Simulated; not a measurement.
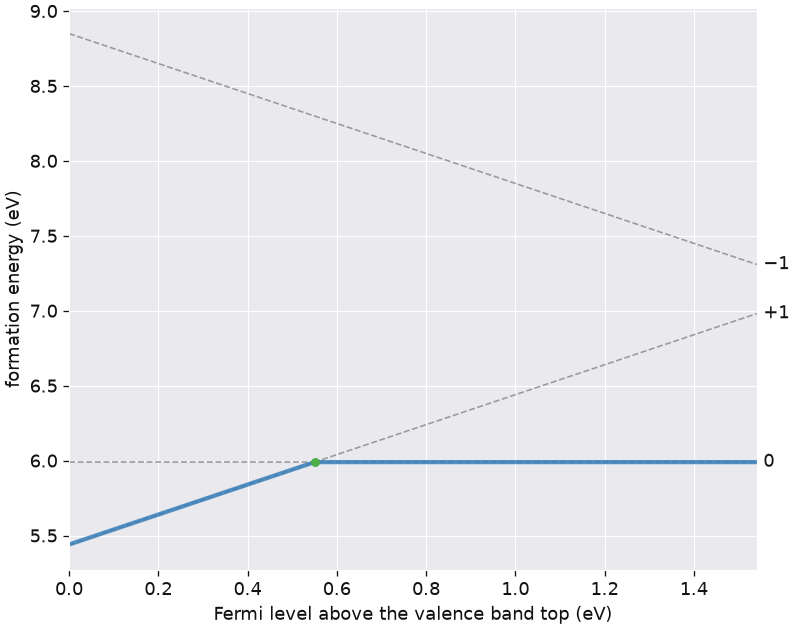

The figure shows the formation energy of each charge state against the Fermi level for substitution (removed N, added Sb) in GaN. The thick line follows the lowest charge state; the axis spans the host's computed gap.

Structure:
```
CELL_PARAMETERS angstrom
0.00000 2.27420 2.27420
2.27420 0.00000 2.27420
2.27420 2.27420 0.00000
ATOMIC_POSITIONS crystal
Ga 0.00000 0.00000 0.00000
N 0.75000 0.75000 0.75000
```

Method: charge states of a point defect in a periodic supercell, each relaxed, energies over the elements' standard states with the Fermi level at the host's valence band top, point-charge and potential alignment terms added, no band filling term, levels over that top; plane waves with PAW datasets; energies extrapolated to zero smearing. Level: PBE, allowed.

```json
{"setting": "host atoms in supercell", "value": "32"}
{"setting": "wave cutoff", "value": "420 eV"}
{"setting": "k mesh", "value": "2×2×2"}
{"setting": "occupations", "value": "Gaussian"}
{"setting": "smearing width", "value": "0.01 eV"}
{"setting": "k shift", "value": "(0.5, 0.5, 0.5) (mesh steps)"}
{"setting": "start displacement", "value": "0 Å"}
{"setting": "defect kind", "value": "substitution"}
{"setting": "removed element", "value": "N"}
{"setting": "added element", "value": "Sb"}
{"setting": "defect place", "value": "(0.75, 0.75, 0.75) (fraction of the host cell vector)"}
{"setting": "host gap", "value": "1.541 eV"}
{"setting": "static dielectric xx yy zz", "value": "(11, 11, 11)"}
```

> Where do the charge transition levels lie?

The stable charge changes at 0.55 eV (+1/0) above the valence band top.

> Which charge is stable in p-type, intrinsic and n-type conditions?

Of the charges run, the lowest is +1 at the valence band top, 0 at mid-gap and 0 at the conduction band bottom, 1.54 eV higher.

Keep in mind: charged cell in a neutralising background; coarse k mesh; fractional moment from partly filled bands; narrow smearing for a metal; potential alignment in doubt; small supercell; symmetry that the supercell leaves at the site kept.

The computed values:

| charge | formation energy with the Fermi level at the valence band top (eV) |
| --- | --- |
| +1 | 5.44 |
| 0 | 5.99 |
| −1 | 8.85 |

Wall time of the runs with 32 atoms in the input: PBE single point, 6 s on 4 threads of Arm Neoverse V2; PBE relaxation (3 runs), 48 to 77 s each on 4 threads of Arm Neoverse V1. Launch command: `dft run input.yaml --threads 4 --pin off --max-ram 6144MiB --backend cpu --events-out ev --progress --plain --runs-dir out`. This isn't a like-for-like benchmark. The machines were shared, so the times are rough. The program was a development build.
